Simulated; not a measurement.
## HfO2: molecular dynamics (part 2 of 2)

The same run, continued: HfO2 (P4₂/mnm, 18 atoms in the cell); DFT PBEsol, scalar-relativistic, plane waves, PAW, no spin polarisation; cutoff 420 eV, 2×2×2 k-mesh, Fermi–Dirac smearing of 0.2241 eV. The structure derives from a Materials Project entry. It belongs to a series of runs on one base structure; here: dynamics (NVT, Langevin thermostat) at 2600 K, volume × 1.1.

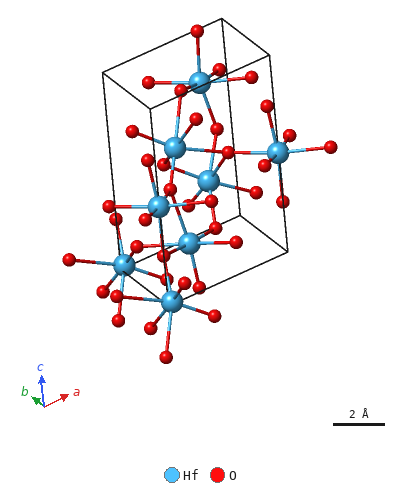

*The geometry at step 13 of the log (ball-and-stick view of the cell of the calculation, seen slightly off an axis; bonded neighbours outside the cell are drawn too).*

Output, continued
```
--- Forces (eV/Å), atoms counted from 1 ---
  atom   1  Hf    -1.68074853    -2.21324602     1.78307375
  atom   2  Hf    -0.53026888    -0.04311681     0.13296217
  atom   3  Hf    -1.94705521     2.91691467     2.35700556
  atom   4  Hf     2.18141346    -0.01823678    -2.88325480
  atom   5  Hf     1.19047065    -1.65006528     1.74919760
  atom   6  Hf    -2.00978019     2.27505677    -1.86631001
  atom   7  O     -0.20670373    -0.52672049    -2.27884540
  atom   8  O     -1.67800192     2.87955891     0.18132273
  atom   9  O      1.49507738     1.96026022    -0.02367999
  atom  10  O     -1.28839635    -1.53326610    -0.12766731
  atom  11  O     -0.84882369    -0.03392728     1.18972227
  atom  12  O      0.50346107     0.67579309     1.46077314
  atom  13  O      1.53269894    -1.29666295    -1.58871847
  atom  14  O      0.62253375     0.71867728     0.47696037
  atom  15  O     -1.87757822    -0.85159776     0.03172212
  atom  16  O      0.97672930    -1.04082165    -0.55501496
  atom  17  O      0.89048750    -0.38455456     0.30175692
  atom  18  O      2.67449140    -1.83402510    -0.34100560
  max |Σ_I F_I| component: 2.02e-5 eV/Å
--- Stress (GPa, compression-positive) ---
       -8.797932      -0.429663      -0.891600
       -0.429663     -11.834023      -0.201751
       -0.891600      -0.201751     -12.060527
  P = ⅓ Tr σ = -10.8975 GPa (-108.975 kbar)
--- MD trajectory: 26 steps, t = 0.0 → 52.0 fs ---
  final state: T = 2087.4 K   F+E_penalty+E_count = -100345.00654415 eV   E_kin = 4.856720 eV
```

File md.tsv
```
# step	time_fs	lagrangian_ev	e_kin_ev	conserved_ev	temperature_k	n_scf	instantaneous_pressure_gpa	pulay_correction_pressure_gpa	volume_ang3	basis_selection	selection_volumetric_strain	selection_max_deviatoric_strain	pulay_correction_read	pulay_correction_kernel_widenings	a_ang	b_ang	c_ang	alpha_deg	beta_deg	gamma_deg	quantum_kinetic_energy_ev	gyration_radius_ang	target_temperature_k	e_deformation_potential
0	0.000000	-1.0034956620e5	5.7132919528e0	nan	2455.5556	9	-1.4184048669e1	7.1771571977e-1	nan	nan	nan	nan	nan	nan	nan	nan	nan	nan	nan	nan	nan	nan	nan	0.0000000000e0
1	2.000000	-1.0034949502e5	5.2648452064e0	nan	2262.8145	9	-1.4269103875e1	7.1552520290e-1	nan	nan	nan	nan	nan	nan	nan	nan	nan	nan	nan	nan	nan	nan	nan	0.0000000000e0
2	4.000000	-1.0034933774e5	4.8735929618e0	nan	2094.6555	9	-1.4082612295e1	7.1118254071e-1	nan	nan	nan	nan	nan	nan	nan	nan	nan	nan	nan	nan	nan	nan	nan	0.0000000000e0
3	6.000000	-1.0034912657e5	4.5345470978e0	nan	1948.9346	9	-1.3727183706e1	7.0567754926e-1	nan	nan	nan	nan	nan	nan	nan	nan	nan	nan	nan	nan	nan	nan	nan	0.0000000000e0
4	8.000000	-1.0034887872e5	4.3419065885e0	nan	1866.1383	9	-1.3263401533e1	6.9972638897e-1	nan	nan	nan	nan	nan	nan	nan	nan	nan	nan	nan	nan	nan	nan	nan	0.0000000000e0
5	10.000000	-1.0034861146e5	4.5113899224e0	nan	1938.9817	7	-1.2708545864e1	6.9446203885e-1	nan	nan	nan	nan	nan	nan	nan	nan	nan	nan	nan	nan	nan	nan	nan	0.0000000000e0
6	12.000000	-1.0034835420e5	4.1547997330e0	nan	1785.7203	7	-1.2430672668e1	6.9030712003e-1	nan	nan	nan	nan	nan	nan	nan	nan	nan	nan	nan	nan	nan	nan	nan	0.0000000000e0
7	14.000000	-1.0034813699e5	4.1155156498e0	nan	1768.8361	7	-1.2004053365e1	6.8707052762e-1	nan	nan	nan	nan	nan	nan	nan	nan	nan	nan	nan	nan	nan	nan	nan	0.0000000000e0
8	16.000000	-1.0034793710e5	3.8660767221e0	nan	1661.6281	6	-1.1636162619e1	6.8421093338e-1	nan	nan	nan	nan	nan	nan	nan	nan	nan	nan	nan	nan	nan	nan	nan	0.0000000000e0
9	18.000000	-1.0034771328e5	4.3031817735e0	nan	1849.4945	7	-1.0929764745e1	6.8156386245e-1	nan	nan	nan	nan	nan	nan	nan	nan	nan	nan	nan	nan	nan	nan	nan	0.0000000000e0
10	20.000000	-1.0034750106e5	4.0855082994e0	nan	1755.9391	9	-1.0477443085e1	6.7928490554e-1	nan	nan	nan	nan	nan	nan	nan	nan	nan	nan	nan	nan	nan	nan	nan	0.0000000000e0
11	22.000000	-1.0034732418e5	4.1860709323e0	nan	1799.1606	7	-9.8070779350e0	6.7773329922e-1	nan	nan	nan	nan	nan	nan	nan	nan	nan	nan	nan	nan	nan	nan	nan	0.0000000000e0
12	24.000000	-1.0034712892e5	3.9797501983e0	nan	1710.4846	7	-9.2941273976e0	6.7641425640e-1	nan	nan	nan	nan	nan	nan	nan	nan	nan	nan	nan	nan	nan	nan	nan	0.0000000000e0
13	26.000000	-1.0034691214e5	3.7118836461e0	nan	1595.3563	7	-8.8961692291e0	6.7446414420e-1	nan	nan	nan	nan	nan	nan	nan	nan	nan	nan	nan	nan	nan	nan	nan	0.0000000000e0
14	28.000000	-1.0034670479e5	3.2333212415e0	nan	1389.6717	7	-8.6694646908e0	6.7240856946e-1	nan	nan	nan	nan	nan	nan	nan	nan	nan	nan	nan	nan	nan	nan	nan	0.0000000000e0
15	30.000000	-1.0034651974e5	3.8481132276e0	nan	1653.9074	7	-8.0401060686e0	6.7052330976e-1	nan	nan	nan	nan	nan	nan	nan	nan	nan	nan	nan	nan	nan	nan	nan	0.0000000000e0
16	32.000000	-1.0034629078e5	4.5806618449e0	nan	1968.7546	7	-7.2837531498e0	6.6920187203e-1	nan	nan	nan	nan	nan	nan	nan	nan	nan	nan	nan	nan	nan	nan	nan	0.0000000000e0
17	34.000000	-1.0034603906e5	3.8644969943e0	nan	1660.9491	7	-7.2756378482e0	6.6902789075e-1	nan	nan	nan	nan	nan	nan	nan	nan	nan	nan	nan	nan	nan	nan	nan	0.0000000000e0
18	36.000000	-1.0034581332e5	4.0877133638e0	nan	1756.8868	7	-7.0860005713e0	6.7026946678e-1	nan	nan	nan	nan	nan	nan	nan	nan	nan	nan	nan	nan	nan	nan	nan	0.0000000000e0
19	38.000000	-1.0034556142e5	3.6648759823e0	nan	1575.1526	7	-7.1605329788e0	6.7244033852e-1	nan	nan	nan	nan	nan	nan	nan	nan	nan	nan	nan	nan	nan	nan	nan	0.0000000000e0
20	40.000000	-1.0034531046e5	3.5956493993e0	nan	1545.3992	9	-7.2395965344e0	6.7383483965e-1	nan	nan	nan	nan	nan	nan	nan	nan	nan	nan	nan	nan	nan	nan	nan	0.0000000000e0
21	42.000000	-1.0034518754e5	4.1632195765e0	nan	1789.3391	7	-7.4637953723e0	6.7323457358e-1	nan	nan	nan	nan	nan	nan	nan	nan	nan	nan	nan	nan	nan	nan	nan	0.0000000000e0
22	44.000000	-1.0034520352e5	4.8727561928e0	nan	2094.2958	7	-7.8487722082e0	6.7071855506e-1	nan	nan	nan	nan	nan	nan	nan	nan	nan	nan	nan	nan	nan	nan	nan	0.0000000000e0
23	46.000000	-1.0034521193e5	4.6851869421e0	nan	2013.6791	7	-8.4910324474e0	6.6789797375e-1	nan	nan	nan	nan	nan	nan	nan	nan	nan	nan	nan	nan	nan	nan	nan	0.0000000000e0
24	48.000000	-1.0034521030e5	4.4106635454e0	nan	1895.6898	7	-8.9318813110e0	6.6548899494e-1	nan	nan	nan	nan	nan	nan	nan	nan	nan	nan	nan	nan	nan	nan	nan	0.0000000000e0
25	50.000000	-1.0034516496e5	4.1076155512e0	nan	1765.4407	7	-9.1821729780e0	6.6378528512e-1	nan	nan	nan	nan	nan	nan	nan	nan	nan	nan	nan	nan	nan	nan	nan	0.0000000000e0
26	52.000000	-1.0034500654e5	4.8567198927e0	nan	2087.4035	9	-8.7809077019e0	6.6438496916e-1	nan	nan	nan	nan	nan	nan	nan	nan	nan	nan	nan	nan	nan	nan	nan	0.0000000000e0
```

Trajectory as extended XYZ (Å, eV, eV/Å), 5 of the 27 frames kept, from step=0 to step=26
```
18
Lattice="0.0000 -4.9689 3.3089 -4.9689 0.0000 3.3089 -4.9689 -4.9689 -3.3089" Properties=species:S:1:pos:R:3:forces:R:3 step=0 time_fs=0.0 energy=-100349.56620 temperature=2455.6 pressure_GPa=-14.18
Hf   -4.9689   -4.9689    0.0000    0.0000   0.0000   0.0000
Hf   -4.9689   -4.9689    3.3089    0.0000   0.0000   0.0000
Hf    0.0000    0.0000    0.0000    0.0000   0.0000   0.0000
Hf   -2.4845   -2.4845    1.6544    0.0000   0.0000   0.0000
Hf   -7.4534   -7.4534    1.6544    0.0000   0.0000   0.0000
Hf   -7.4534   -7.4534    4.9633    0.0000   0.0000   0.0000
O    -4.0002   -0.9687    1.6544   -0.1774   0.1774   0.0000
O    -8.9691   -5.9376    1.6544   -0.1774   0.1774   0.0000
O    -4.0002   -5.9376    1.6544   -0.1774   0.1774   0.0000
O    -3.4532   -3.4532    0.0000    0.1762   0.1762  -0.0009
O    -3.4532   -3.4532    3.3089    0.1762   0.1762  -0.0009
O    -8.4221   -8.4221    3.3089    0.1762   0.1762  -0.0009
O    -1.5157   -1.5157    0.0000   -0.1762  -0.1762   0.0009
O    -6.4847   -6.4847    0.0000   -0.1762  -0.1762   0.0009
O    -6.4847   -6.4847    3.3089   -0.1762  -0.1762   0.0009
O    -0.9687   -4.0002    1.6544    0.1774  -0.1774   0.0000
O    -5.9376   -8.9691    1.6544    0.1774  -0.1774   0.0000
O    -5.9376   -4.0002    1.6544    0.1774  -0.1774   0.0000
18
Lattice="0.0000 -4.9689 3.3089 -4.9689 0.0000 3.3089 -4.9689 -4.9689 -3.3089" Properties=species:S:1:pos:R:3:forces:R:3 step=6 time_fs=12.0 energy=-100348.35420 temperature=1785.7 pressure_GPa=-12.43
Hf   -4.9583   -4.8504   -0.0683   -0.9046  -1.3026   0.7924
Hf   -4.9581   -4.9354    3.2758   -0.2003  -0.3047   0.0077
Hf   -0.0248   -0.1060    0.0217    0.3005   1.7651   0.5205
Hf   -2.5011   -2.4913    1.7149    0.8746  -0.0985   0.1156
Hf   -7.4665   -7.4286    1.6604   -0.0749  -0.7506   1.3704
Hf   -7.4701   -7.4473    4.9700   -0.8827  -0.2739  -1.1384
O    -4.0820   -0.9016    1.7494    0.4799  -1.3593  -1.1466
O    -9.0851   -6.0094    1.7350    0.2072   0.1695  -1.2818
O    -4.0103   -5.9940    1.5426   -0.7605   0.8757   1.0098
O    -3.5020   -3.5503   -0.1247    1.0877   1.3585   1.0961
O    -3.3205   -3.6459    3.4391   -0.5382   0.7391  -1.7007
O    -8.4140   -8.4315    3.2786   -0.3558  -0.4366   0.2522
O    -1.6097   -1.4249   -0.0823   -0.3268  -0.6610   0.9400
O    -6.6055   -6.5185   -0.0327   -0.3080  -0.0635  -0.2074
O    -6.5515   -6.5983    3.3884    1.3136   1.3564  -1.0527
O    -0.8468   -3.7899    1.5498   -0.9018  -0.8197  -0.1136
O    -5.9835   -9.0036    1.6788    0.2230   0.2039  -0.4685
O    -5.9678   -4.0201    1.6114    0.7670  -0.3981   1.0051
18
Lattice="0.0000 -4.9689 3.3089 -4.9689 0.0000 3.3089 -4.9689 -4.9689 -3.3089" Properties=species:S:1:pos:R:3:forces:R:3 step=13 time_fs=26.0 energy=-100346.91214 temperature=1595.4 pressure_GPa=-8.90
Hf   -4.9494   -4.7261   -0.1198   -1.2737  -2.5981   2.1564
Hf   -4.9500   -4.8938    3.2556   -0.1281  -1.7468  -0.1572
Hf   -0.0507   -0.2181    0.0392   -0.3090   2.3864  -1.6382
Hf   -2.5645   -2.4822    1.7998    0.7300  -0.5955  -1.3529
Hf   -7.4538   -7.3854    1.6586    0.3261  -1.3542   2.5895
Hf   -7.5044   -7.4616    4.9772   -0.2973   1.0509  -2.1246
O    -4.1041   -0.9773    1.6571    0.3307  -0.9578   0.6318
O    -9.0987   -6.0150    1.5596    0.4674  -0.1588   0.8438
O    -4.1668   -6.1345    1.6148    0.1406   1.6910  -0.3528
O    -3.6339   -3.3903   -0.2584    1.2791  -0.0742   2.5276
O    -3.2393   -3.7293    3.3875   -0.1632   1.5827  -1.2623
O    -8.3588   -8.3992    3.3697   -0.7543  -0.8791  -1.2564
O    -1.7426   -1.3068   -0.1278    0.7977  -0.5439   1.3074
O    -6.6902   -6.5393   -0.0530    0.4326   0.7338   0.1795
O    -6.4917   -6.6247    3.4071    0.3942   1.4537  -1.6113
O    -0.7796   -3.7387    1.3928   -1.7432  -0.0569   0.6928
O    -5.9327   -8.9276    1.6939   -0.4298  -0.2072  -1.2926
O    -5.9096   -4.0577    1.6231    0.2001   0.2740   0.1196
18
Lattice="0.0000 -4.9689 3.3089 -4.9689 0.0000 3.3089 -4.9689 -4.9689 -3.3089" Properties=species:S:1:pos:R:3:forces:R:3 step=20 time_fs=40.0 energy=-100345.31046 temperature=1545.4 pressure_GPa=-7.24
Hf   -4.9044   -4.6007   -0.1013   -3.1100  -4.1812   2.0327
Hf   -4.9558   -4.8720    3.2872    0.2080  -1.0769   0.1287
Hf   -0.0536   -0.2746    0.0228   -1.4303   3.0735  -2.3331
Hf   -2.6012   -2.4494    1.8450    2.0408  -1.8527  -3.1375
Hf   -7.4080   -7.3299    1.6586    0.8781  -1.6850   1.3199
Hf   -7.5078   -7.4641    4.9723   -0.5298   1.1882  -2.1715
O    -3.9881   -1.1264    1.6625   -3.4602   2.3603   0.4116
O    -9.0981   -6.1204    1.4199    0.8596   0.1204   2.4107
O    -4.4796   -6.0787    1.5241    2.1822   0.8257  -0.1091
O    -3.6257   -3.2854   -0.1463    2.4046   0.8790   0.8517
O    -3.2636   -3.6485    3.2535   -1.5873  -0.2809   1.0133
O    -8.3240   -8.4375    3.2627   -0.2431   0.1067   0.6458
O    -1.8938   -1.0891    0.0648    1.2512  -2.0357  -1.3166
O    -6.7058   -6.5467   -0.0912    1.4761   1.9219   2.1251
O    -6.4401   -6.6106    3.3923   -0.5735   1.2511  -0.2189
O    -0.9065   -3.7729    1.4820    0.2076  -1.3571  -0.8545
O    -5.9136   -8.8805    1.6849    0.0748  -0.4312  -1.0939
O    -5.9130   -3.9944    1.6452   -0.6490   1.1739   0.2956
18
Lattice="0.0000 -4.9689 3.3089 -4.9689 0.0000 3.3089 -4.9689 -4.9689 -3.3089" Properties=species:S:1:pos:R:3:forces:R:3 step=26 time_fs=52.0 energy=-100345.00654 temperature=2087.4 pressure_GPa=-8.78
Hf   -4.8963   -4.5391   -0.0804   -1.6807  -2.2132   1.7831
Hf   -4.9666   -4.9059    3.3300   -0.5303  -0.0431   0.1330
Hf   -0.0565   -0.3191   -0.0133   -1.9471   2.9169   2.3570
Hf   -2.5970   -2.4210    1.8628    2.1814  -0.0182  -2.8833
Hf   -7.3674   -7.3019    1.6172    1.1905  -1.6501   1.7492
Hf   -7.5155   -7.4742    4.9182   -2.0098   2.2751  -1.8663
O    -4.1630   -1.0089    1.7724   -0.2067  -0.5267  -2.2788
O    -9.0467   -6.3151    1.5095   -1.6780   2.8796   0.1813
O    -4.5188   -6.0452    1.4694    1.4951   1.9603  -0.0237
O    -3.4297   -3.2001   -0.0140   -1.2884  -1.5333  -0.1277
O    -3.3671   -3.5921    3.2172   -0.8488  -0.0339   1.1897
O    -8.3547   -8.5007    3.1661    0.5035   0.6758   1.4608
O    -1.9437   -1.0821    0.2035    1.5327  -1.2967  -1.5887
O    -6.7084   -6.3765   -0.0480    0.6225   0.7187   0.4770
O    -6.3845   -6.4020    3.3421   -1.8776  -0.8516   0.0317
O    -1.0846   -3.8458    1.5137    0.9767  -1.0408  -0.5550
O    -5.8776   -8.8827    1.6215    0.8905  -0.3846   0.3018
O    -6.0738   -3.7355    1.7142    2.6745  -1.8340  -0.3410
```

The run was set up as follows.

Input
```yaml
crystal:
  lattice:
    - [0.0, -4.9689143907, 3.3088865895]
    - [-4.9689143907, 0.0, 3.3088865895]
    - [-4.9689143907, -4.9689143907, -3.3088865895]
  atoms:
    - { symbol: Hf, position: [0.3333333333, 0.3333333333, 0.6666666667] }
    - { symbol: Hf, position: [0.6666666667, 0.6666666667, 0.3333333333] }
    - { symbol: Hf, position: [0.0, 0.0, 0.0] }
    - { symbol: Hf, position: [0.3333333333, 0.3333333333, 0.1666666667] }
    - { symbol: Hf, position: [0.6666666667, 0.6666666667, 0.8333333333] }
    - { symbol: Hf, position: [1.0, 1.0, 0.5] }
    - { symbol: O, position: [0.0282884533, 0.6383782133, 0.1666666667] }
    - { symbol: O, position: [0.3616217867, 0.9717115467, 0.8333333333] }
    - { symbol: O, position: [0.69495512, 0.30504488, 0.5] }
    - { symbol: O, position: [0.2316517067, 0.2316517067, 0.4633034133] }
    - { symbol: O, position: [0.56498504, 0.56498504, 0.12997008] }
    - { symbol: O, position: [0.8983183733, 0.8983183733, 0.7966367467] }
    - { symbol: O, position: [0.1016816267, 0.1016816267, 0.2033632533] }
    - { symbol: O, position: [0.43501496, 0.43501496, 0.87002992] }
    - { symbol: O, position: [0.7683482933, 0.7683482933, 0.5366965867] }
    - { symbol: O, position: [0.6383782133, 0.0282884533, 0.1666666667] }
    - { symbol: O, position: [0.9717115467, 0.3616217867, 0.8333333333] }
    - { symbol: O, position: [0.30504488, 0.69495512, 0.5] }
basis:
  ecutwfc: 420
kpoints:
  mp_grid: { grid: [2, 2, 2], shift: [0.5, 0.5, 0.5] }
hamiltonian:
  xc: pbesol
scf:
  occupations: { method: fermi_dirac, width: 0.2241 }
  lower_state_search: "off"
  convergence: { dr2_threshold: 1.0e-07 }
output:
  forces: true
  stress: true
md:
  timestep: 2.0
  n_steps: 26
  ensemble: nvt_langevin
  temperature: 2600.0
  initial_velocities: maxwell_boltzmann
  seed: 9285
  friction: 0.02
```

Launched with:
```bash
dft run input.yaml --threads 4 --pin off --max-ram 5120MiB --backend cpu --events-out ev --progress --plain --runs-dir out
```

Summary

| quantity | value |
| --- | --- |
| outcome | finished |
| mean temperature over the second half | 1771 K |
| trajectory | 26 steps, 52 fs |
| ensemble | nvt_langevin |
| temperature in the input | 2600.0 K |
| time step | 2.0 fs |
| space group of the start (tolerance 0.01 Å) | P4₂/mnm (136) |
| electrons treated | 228 |
| potential energy (free energy of the electrons) (last step) | −100345.0065 eV |
| Fermi energy (last step) | 12.842 eV |
| pressure (without the kinetic term) (last step) | −10.90 GPa |
| largest force (length of the vector) (last step) | 4.226 eV/Å |
| hardware | 4 threads of Arm Neoverse N1, 98 GiB of memory available, shared host |
| wall time | 4 min (CPU time 15 min) |
| peak memory | 0.97 GiB |

The k-point mesh is coarse (a preliminary or cheap run), so energies and forces are approximate. Warnings of the run: the SCF threshold is looser than advised for the printed stress. Spin–orbit coupling is left out, which matters for Hf. So short a trajectory is not equilibrated. The logged temperature at the start can lie below the typed one, since it is counted over all degrees of freedom. The mean temperature stays far from the 2600 K of the thermostat over the second half: the run isn't equilibrated.
